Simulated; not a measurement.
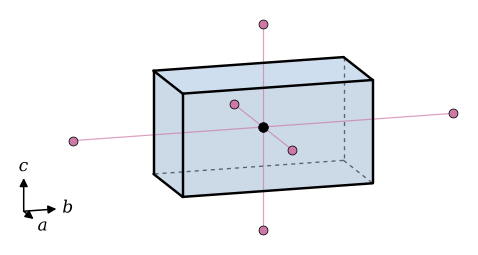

For GaAs, the input geometry of an electronic-structure calculation (not necessarily at equilibrium): the Wigner–Seitz cell of the crystal's lattice, with lines to the lattice points that define its faces. The drawing is computed from the coordinates (standard cell, symmetry found to 0.002 Å).

a = 2.675 Å, b = 5.269 Å, c = 2.822 Å, α = 90.00°, β = 90.00°, γ = 90.00°; lattice centring P.

Question: Describe the polyhedron.

Answer: A parallelepiped: 6 faces (6 with 4 edges), 12 edges, 8 vertices. Its volume is that of the primitive cell, 39.8 Å³.

Question: Which lattice vectors do the faces bisect?

Answer:
```tsv
example	length (Å)	faces	edges of each	area (Å²)
a	2.68	2	4	14.9
c	2.82	2	4	14.1
b	5.27	2	4	7.5
```

The r2SCAN single point behind this (2 atoms in its input) was stopped at its time limit after 45 s of wall time on one thread (processor not recorded). The program was a development build.
